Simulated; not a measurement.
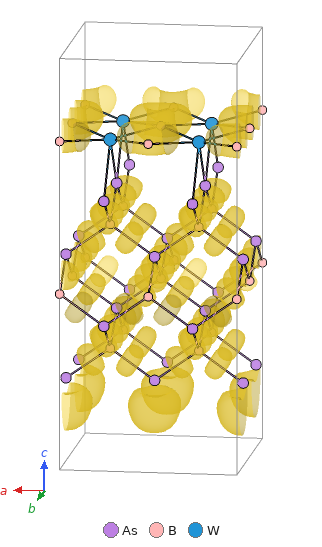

Figure 1: B4As4W (slab). Isosurface of the ELF at 0.7 (yellow), seen at an oblique angle. Core shells and regions of very low density are left out. Sticks mark near contacts.

Relaxed with some atoms or directions held in place (force components of up to 0.4 eV/Å remain); spin-polarised.

Theory: DFT r2SCAN, scalar-relativistic, plane waves, PAW.

```yaml
crystal:
  lattice:
    - [3.38268, 0.00000, 0.00000]
    - [0.00000, 3.38268, 0.00000]
    - [0.00000, 0.00000, 27.37171]
  atoms:
    - { symbol: As, position: [0.00000, 0.50000, 0.31054] }
    - { symbol: B, position: [0.50000, 0.50000, 0.35423] }
    - { symbol: As, position: [0.50000, 0.00000, 0.39793] }
    - { symbol: B, position: [0.00000, 0.00000, 0.44162] }
    - { symbol: As, position: [0.00000, 0.50000, 0.48501] }
    - { symbol: B, position: [0.50000, 0.50000, 0.52887] }
    - { symbol: As, position: [0.50000, 0.00000, 0.57423] }
    - { symbol: B, position: [0.00000, 0.00000, 0.65690] }
    - { symbol: W, position: [0.50000, 0.50000, 0.64863] }
```

What do the ELF domains correspond to?

The ELF exceeds this value in twelve regions between bonded As–B atoms, one lobe on As, pointing away from the bonds (non-bonding electrons) and one region wrapped around B (its valence shell), counted in one cell of 9 atoms. Counts are for one cell; the picture repeats the cell along the surface.

Values along some short contacts:
B–As (2.07 Å): the ELF peaks at about 0.90 between the atoms. B–W (2.40 Å): the ELF peaks at about 0.85 in the valence shell of B, 0.8 Å from its nucleus, and is about 0.40 at the midpoint.

Metal or insulator at this level of theory?

It is gapless in this calculation (a metal or semimetal).

Run time: the r2SCAN relaxation behind this (9 atoms in its input) needed 69 min of wall time on 2 threads of AMD EPYC 7571, with a peak memory of 1.8 GiB. The command was `dft run input.yaml --threads 2 --pin off --max-ram 5120MiB --backend cpu --events-out ev --progress --plain --runs-dir out`. The host was shared with other jobs. The program was a development build.
